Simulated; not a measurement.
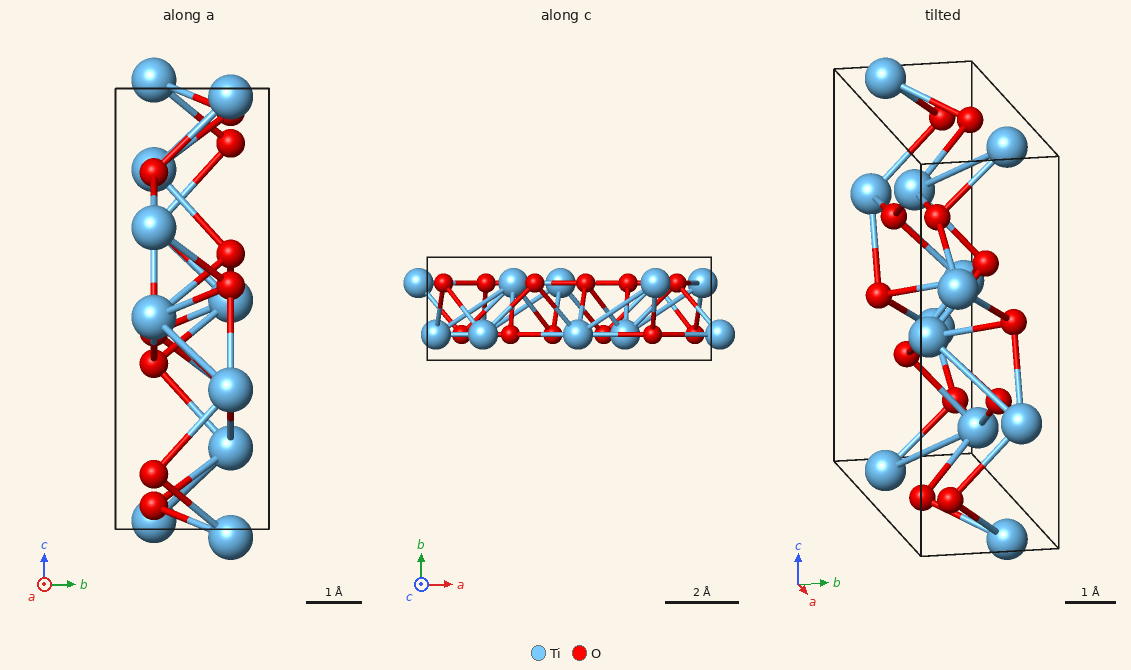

An orthographic ball-and-stick view of the structure, along the a axis, along the c axis and slightly off an axis. Thin lines show the conventional unit cell, with boundary atoms drawn in all their periodic places.

Size of the cell: a = 7.83 Å, b = 2.84 Å, c = 8.15 Å, α = 90.00°, β = 90.00°, γ = 90.00°.

Contacts drawn as bonds: O–Ti up to 2.59 Å, Ti–Ti up to 2.94 Å (cut-off distances).

Question: Formula?

Answer: Ti$_{2}$O$_{3}$. The cell holds 8 Ti, 12 O, counting shared atoms by their share.

Question: Which space group does it belong to?

Answer: Pnma (No. 62), with Ti on 4c, Ti on 4c, O on 4c, O on 4c and O on 4c.

Starting structure: a structure listed in the Materials Project. Earlier steps of the study, as a rule a relaxation of our own, may have changed the cell and positions, so they can lie some per cent off the listed ones. An electronic-structure calculation with the program was run on it.

At this level of theory the run's own cell isn't at rest (stretched, at -6 GPa), so its distances can differ from those at equilibrium, the more so the softer the solid.

Run time: the PBEsol single point behind this (20 atoms in its input) took 77 s on 4 threads of Intel Xeon at 2.5 GHz (Skylake/Cascade Lake), with a peak memory of 1.8 GiB. The host was shared with other jobs. The program was a development build.
